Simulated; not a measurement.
Consider TbBi.

The calculation's input:

```
crystal:
  lattice:
    - [0.0, 3.14, 3.14]
    - [3.14, 0.0, 3.14]
    - [3.14, 3.14, 0.0]
  atoms:
    - { symbol: Bi, position: [0.5, 0.5, 0.5] }
    - { symbol: Tb, position: [0.0, 0.0, 0.0], spin: 6.0 }
hamiltonian:
  xc: pbesol
  pseudopotentials: { kind: paw }
magnetization:
  spin_polarized: true
kpoints:
  mp_grid: { grid: [7, 7, 7] }
scf:
  occupations: { method: fermi_dirac, width: 0.05 }
output:
  forces: true
  stress: true
  eigenvalues: true
  write_density: true
  write_potential: true
  elf: true
  volumetric_format: npy
relax:
  f_tol: 0.01
  max_steps: 40
  cell: { stress_tol: 0.05, p_target: 30.0 }
```

Run with:

```sh
dft run input.yaml --threads 2 --pin off --max-ram 5632MiB --backend cpu --events-out ev --progress --plain --runs-dir out
```

Below, planes, directions and counts refer to the conventional cell (a = 5.67 Å, b = 5.67 Å, c = 5.67 Å, α = 90.00°, β = 90.00°, γ = 90.00°).

The fields are those of the run's last geometry, not of the input's.

Space group Fm-3m; computed pressure about 30 GPa in this cell; the SCF solution may not be the lowest one; no Hubbard U on the f states and no spin–orbit coupling; spin-polarised.

Level of theory: Kohn-Sham DFT of a periodic cell, PBEsol, built-in PAW.

> Predict the valence pseudo-density, electron localisation function and spin density between the atoms.

Tb–Bi (2.84 Å): ρ at the midpoint is about 0.35 e/Å³; the ELF is about 0.30 at the midpoint (no localised pair shows between them).
The largest spin moments sit on Tb: +5.9 μB (×4) in one cell of 8 atoms: parallel main moments, as the calculation's own cell holds one site of this kind. The cell of the calculation (2 atoms) carries 5.9 μB of net spin moment.

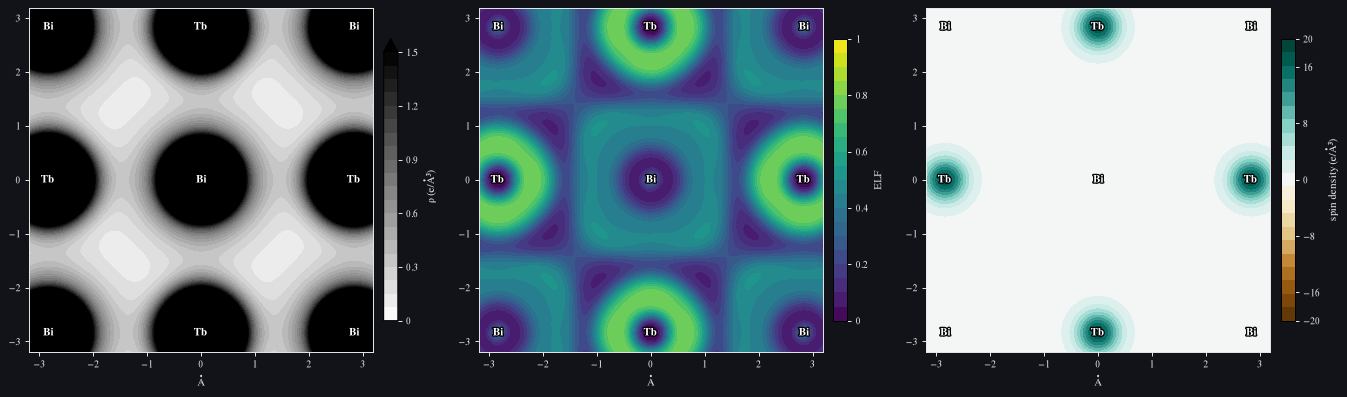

Computed valence pseudo-density, electron localisation function and spin density on the (100) plane of the conventional cell, in this order. 

The density is the valence pseudo-density of a PAW calculation; it isn't the true density close to the nuclei.

The PBEsol cell relaxation behind this (2 atoms in its input) took 22 s on 2 threads of Intel Xeon Platinum 8488C (Sapphire Rapids), with a peak memory of 0.46 GiB. The host was shared with other jobs. The program was a development build.
